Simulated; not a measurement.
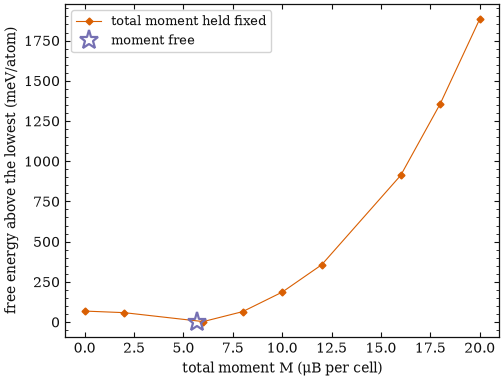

Fixed-spin-moment scan.
MnP (Pnma, 8 atoms in the cell); DFT, PBE, PAW, plane waves, scalar-relativistic; cutoff 420 eV, 4×7×4 k-mesh, Fermi–Dirac smearing of 0.02 eV, collinear spins.

**What does the curve say about the magnetic state?**

Among the held moments the energy is lowest at M = 6 μB. The best free run ends at M = 5.7 μB, at or below every held value. Antiparallel orders weren't tried, and these are the states found from these starts; lower ones may exist.

**How far does the point at M = 0 lie above the minimum?**

About 68 meV/atom. That run is non-magnetic, so this is the energy of forming the moments, not the difference to an antiparallel order, which the scan doesn't reach.

Cost: 11 timed runs behind this (inputs of 8 atoms) took 6 to 19 s of wall time each (median 11 s), on 2 threads (processor not recorded). The program was a development build.
